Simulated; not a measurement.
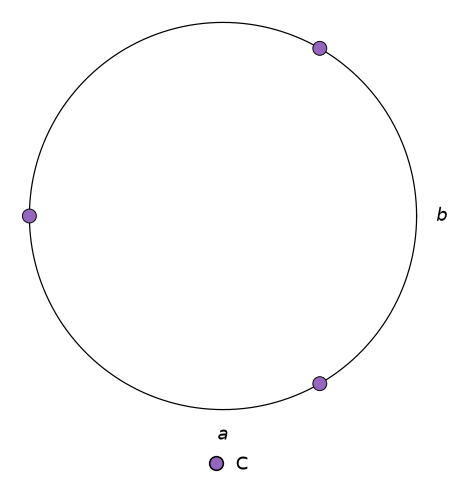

Directions from one carbon atom at (1/2, 2/3, 0) to its bonded neighbours, in stereographic projection down c (filled: above the plane of the page or in it, open: below). Crystal: C, a calculation's input that goes back to an entry of the Crystallography Open Database (an earlier step may have relaxed or displaced it). Geometry calculated from the standardised cell; symmetry tolerance 0.002 Å.

Neighbours are counted up to 1.76 Å for C.

```yaml
crystal:
  lattice:
    - [2.45600, 0.00000, 0.00000]
    - [0.00000, 4.25400, 0.00000]
    - [0.00000, 0.00000, 6.69600]
  atoms:
    - { symbol: C, position: [0.50000, 0.66667, 0.00000] }
    - { symbol: C, position: [0.00000, 0.83333, 0.00000] }
    - { symbol: C, position: [0.50000, 0.16667, 0.50000] }
    - { symbol: C, position: [0.00000, 0.33333, 0.50000] }
    - { symbol: C, position: [0.00000, 0.66667, 0.50000] }
    - { symbol: C, position: [0.50000, 0.83333, 0.50000] }
    - { symbol: C, position: [0.00000, 0.16667, 0.00000] }
    - { symbol: C, position: [0.50000, 0.33333, 0.00000] }
```

How many neighbours are there, and at what angles?

3: 3 C at 1.42 Å. Angles between bonds: 120° (3×).

What is the site's symmetry in the crystal?

Point group mm2 (C2v), order 4: one twofold axis, two mirror planes. In Fmmm (No. 69) this is Wyckoff position 8h.

The PBE+D3(BJ) single point behind this (2 atoms in its input) took 5.2 s of wall time on one thread (processor not recorded). The command was `dft run input.yaml --threads 1 --pin off --max-ram 1228MiB --backend cpu --events-out ev --progress --plain --runs-dir out`. The program was a development build.
